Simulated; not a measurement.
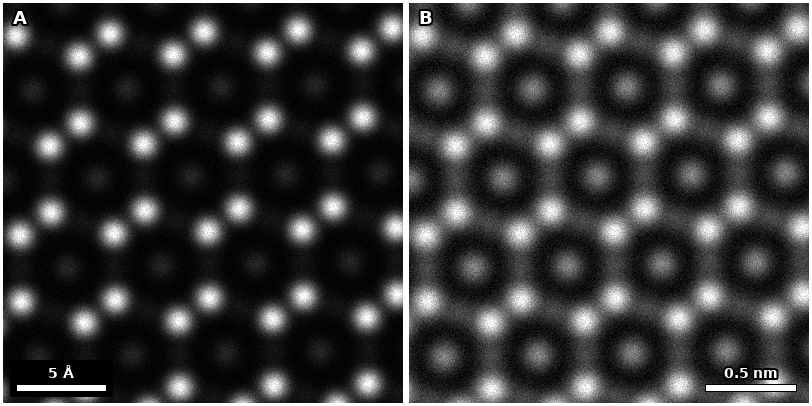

Two simulated images of the same area of PrMg2 (Fd-3m, No. 227) along [110], with a probe of 1.19 Å. One is incoherent Z contrast (Z^1.7 per atom), the other the projected potential of neutral atoms blurred by the probe (iDPC-like, thin sample). Brightness is counted from the darkest point of the image. Shot noise was added. Atomic positions: the input geometry of an electronic-structure calculation (not necessarily at equilibrium).

Which panel is which, and how can one tell?

Answer. A is the Z-contrast image and B the potential image. The columns of 1 Mg per repeat reach about 7 % of the brightest peak (1 Pr) in A but about 26 % in B, mainly since the potential grows much more slowly with atomic number. The Mg columns show clearly in B alone.

Cost: the run behind this (6 atoms in its input) took 31 s (wall time) on 2 threads of Arm Neoverse V1, with a peak memory of 0.53 GiB. The host was shared, so the time is rough. The program was a development build.
